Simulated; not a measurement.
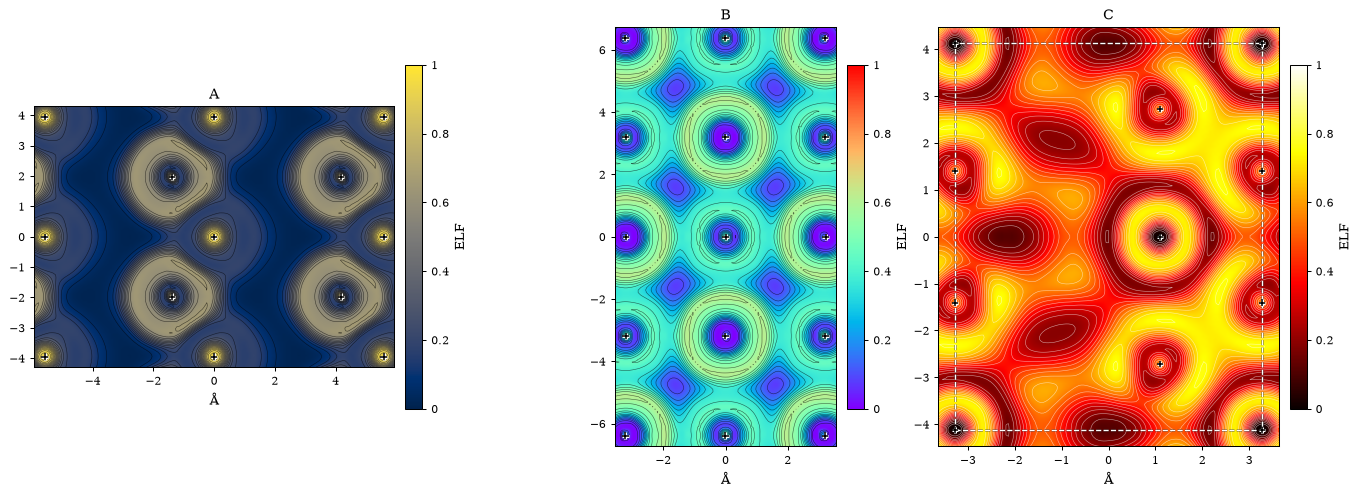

The electron localisation function of 3 systems, each on a plane through atoms (crosses mark nuclei in the plane).

Theory: DFT PBEsol, scalar-relativistic, plane waves, PAW.

System 1: BiTe, the (011) plane of the calculation cell. Space group Immm; a generated structure, not necessarily the stable one.

System 2: CuI, the (011) plane of the conventional cell. Space group F-43m; computed pressure about 15 GPa in this cell; computed without spin polarisation.

System 3: TaSi2, the (110) plane of the conventional cell. Space group P6₂22; computed without spin polarisation.

```cif
data_structure
_symmetry_space_group_name_H-M 'P 1'
_symmetry_Int_Tables_number 1
_cell_length_a 4.7606
_cell_length_b 4.7606
_cell_length_c 6.5576
_cell_angle_alpha 90.000
_cell_angle_beta 90.000
_cell_angle_gamma 120.000
_cell_volume 128.71
loop_
_atom_site_label
_atom_site_type_symbol
_atom_site_fract_x
_atom_site_fract_y
_atom_site_fract_z
_atom_site_occupancy
Ta1 Ta 0.50000 0.00000 0.50000 1
Ta2 Ta 0.50000 0.50000 0.83333 1
Ta3 Ta 0.00000 0.50000 0.16667 1
Si1 Si 0.15925 0.31849 0.50000 1
Si2 Si 0.84075 0.15925 0.83333 1
Si3 Si 0.68151 0.84075 0.16667 1
Si4 Si 0.84075 0.68151 0.50000 1
Si5 Si 0.15925 0.84075 0.83333 1
Si6 Si 0.31849 0.15925 0.16667 1
```

### Which map belongs to which system?

Panel A is system 2, CuI: the plane holds Cu and I. Cu–I (2.42 Å): the ELF is about 0.55 at the midpoint. Panel B is system 1, BiTe: the plane holds Bi and Te. Bi–Te (3.19 Å): the ELF peaks at about 0.60 in the valence shell of Te, 1.2 Å from its nucleus, and drops to about 0.35 between the two atoms. Panel C is system 3, TaSi2: the plane holds Ta and Si. Si–Si (2.55 Å): the ELF peaks at about 0.75 between the atoms.

Run times: 3 timed runs behind this (PBEsol cell relaxation; inputs of 2 to 16 atoms) took 34 s to 51 min of wall time each, on 2 to 4 threads of various Arm Neoverse and Intel Xeon processors. Launch command of the longest: `dft run input.yaml --threads 4 --pin off --max-ram 10240MiB --backend cpu --events-out ev --progress --plain --runs-dir out`. The hosts were shared, and the program was a development build.
